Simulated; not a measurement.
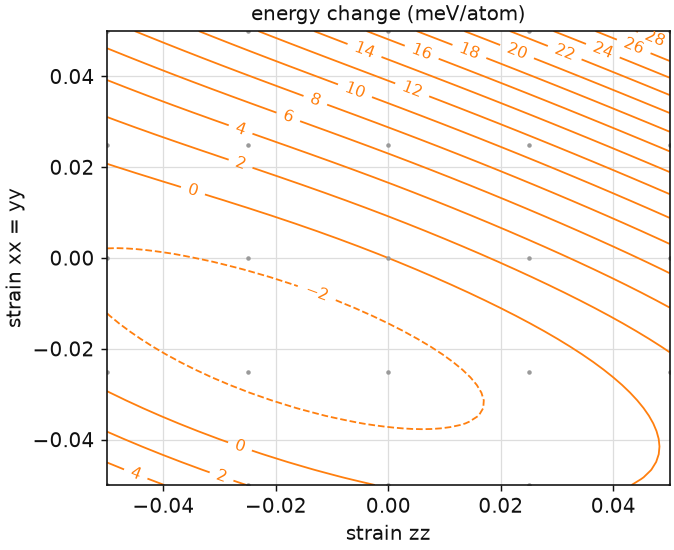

The figure shows the map of the energy change over strain zz and strain xx = yy.

Method: biaxial strain in the xy plane and strain along z of a crystal, fractional coordinates fixed, by plane-wave density functional theory with PAW datasets, free energies less that of the undisturbed cell, pressure positive in compression. Level: PBEsol, no spin polarisation.

Question: For which of these solids was it computed?
A. Li, Fm-3m (No. 225), 21.4 Å³/atom
B. Rb, Im-3m (No. 229), 88.4 Å³/atom
C. YAu, Pm-3m (No. 221), 22.5 Å³/atom

Answer: A, Li: energy change from −2.51 meV/atom to 29.73 meV/atom. The others give: Rb, energy change from −0.35 meV/atom to 20.05 meV/atom; YAu, energy change from 0 meV/atom to 162 meV/atom.

For Li, limits of the calculation: reference crystal is not relaxed.

For Rb, limits of the calculation: reference crystal is not relaxed.

For YAu, limits of the calculation: reference crystal is not relaxed.

Time and hardware: 74 of the runs behind this (PBEsol single point) needed 1.5 to 15 s of wall time each (median 5.3 s), on one thread of Arm Neoverse V1 or Arm Neoverse V2. The hosts were shared, and the program was a development build.
